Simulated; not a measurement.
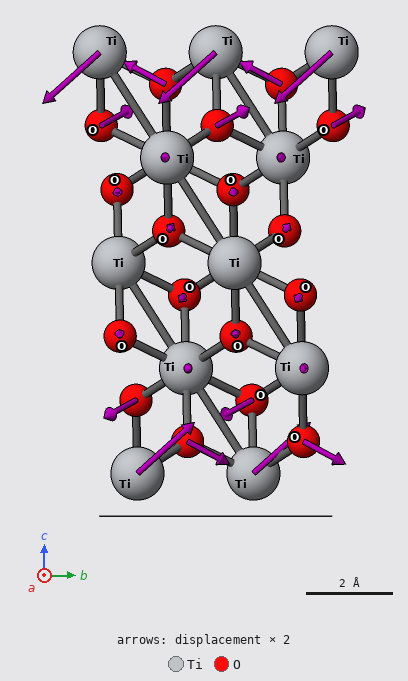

This is a relaxation of a slab of composition Ti5O8 (cut from the P4_2/mnm phase). The starting structure is drawn; purple arrows show the displacements, 2 times their true length.

A ball-and-stick model of the cell of the calculation, outlined in the plane, without the vacuum (origin shifted), seen along the a axis.

Case: (1 0 1) slab, atoms relaxed. The slab is the (1 0 1) face of TiO2.

All numbers below come from DFT PBEsol, scalar-relativistic, plane waves, PAW. Settings: plane-wave cutoff 420 eV; k-point mesh 6 × 5 × 1; occupations gaussian; smearing width 0.05 eV; no spin polarisation; dipole correction; atoms relaxed in a fixed cell; force threshold 0.02 eV/Å; at most 60 steps.

Q: What did the optimiser do to the structure, and how much energy did it gain?

A: The energy falls by 5.428 eV per cell of the calculation in 14 geometry steps. The largest force component goes from 2.6 to 0.013 eV/Å. The largest moves, 0.91 Å, are those of Ti atoms. By element the largest moves are Ti 0.91 Å, O 0.65 Å. The cell doesn't change. Some distances before and after: O–Ti 3.486 → 2.060 Å, Ti–Ti 3.564 → 2.943 Å, Ti–Ti 3.564 → 3.061 Å, O–Ti 1.942 → 2.152 Å. New near contacts form, among them: O–Ti (3.49 → 2.06 Å). Bond angles that change, for instance: O–Ti–O 90.0° → 156.0°, Ti–O–Ti 130.8° → 94.3°, Ti–O–Ti 130.8° → 96.3°.

The PBEsol relaxation behind this (26 atoms in its input) needed 13 min of wall time on 4 threads of Arm Neoverse V1, with a peak memory of 2.2 GiB. Launch command: `dft run input.yaml --threads 4 --pin off --max-ram 10240MiB --backend cpu --events-out ev --progress --plain --runs-dir out`. The host was shared, so the time is rough. The program was a development build.
